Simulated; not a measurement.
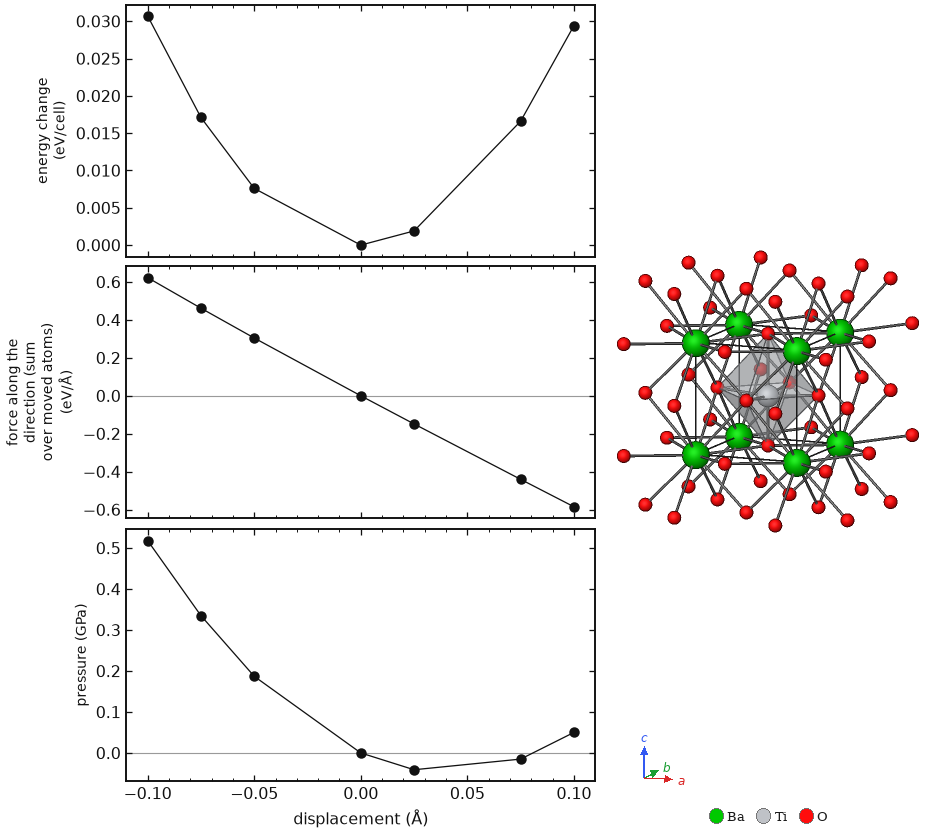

The plot gives the computed energy change, force along the direction (sum over moved atoms) and pressure against displacement for BaTiO₃, space group P4mm (No. 99). The cell is drawn beside the plot.

The given structure:
```yaml
crystal:
  lattice:
    - [3.97232, 0.00000, 0.00000]
    - [0.00000, 3.97232, 0.00000]
    - [0.00000, 0.00000, 4.11238]
  atoms:
    - { symbol: Ba, position: [0.00000, 0.00000, 0.99261] }
    - { symbol: Ti, position: [0.50000, 0.50000, 0.47453] }
    - { symbol: O, position: [0.50000, 0.50000, 0.03157] }
    - { symbol: O, position: [0.50000, 0.00000, 0.51464] }
    - { symbol: O, position: [0.00000, 0.50000, 0.51464] }
```

Computed with an electronic-structure code: all atoms of one element of a crystal moved along a line, all else fixed, by plane-wave density functional theory with PAW datasets, free energies less that of the undisturbed cell, pressure positive in compression; scalar-relativistic. Level: r2SCAN, no spin polarisation.

- wave cutoff: 500 eV
- k mesh: 8×8×8
- occupations: Gaussian
- smearing width: 0.05 eV
- k shift: (0, 0, 0) (mesh steps)
- start: relaxed
- moved element: Ba
- direction: (0, 0, 1) (Cartesian unit vector)

Does the undistorted structure sit at the bottom of the curve?

Answer. Yes: the energy rises on both sides of the starting structure, which is therefore a minimum along this path.

Read off the course of the force along the direction (sum over moved atoms).

Answer. It falls from 0.62 eV/Å at displacement −0.100 Å to −0.59 eV/Å at 0.100 Å, and changes sign near 0.000 Å.

What does the pressure do across the range?

Answer. It goes from 0.518 GPa at displacement −0.100 Å to 0.050 GPa at 0.100 Å, not monotonically, with a low of −0.041 GPa at 0.025 Å, and changes sign near 0.000 Å and 0.081 Å.

What does the calculation give for the harmonic force constant k (E = k x²/2 near the start)?

Answer. 5.98 eV/Å².

Time and hardware: 7 of the runs behind this (r2SCAN single point; inputs of 5 atoms) took 21 to 60 s of wall time each (median 43 s), on 1 to 2 threads of Intel Xeon Platinum 8259CL (Skylake/Cascade Lake) or Intel Xeon at 2.5 GHz (Skylake/Cascade Lake). Launch command of the longest: `dft run input.yaml --threads 1 --pin off --max-ram 2560MiB --backend cpu --events-out ev --progress --plain --runs-dir out`. The hosts were shared, and the program was a development build.
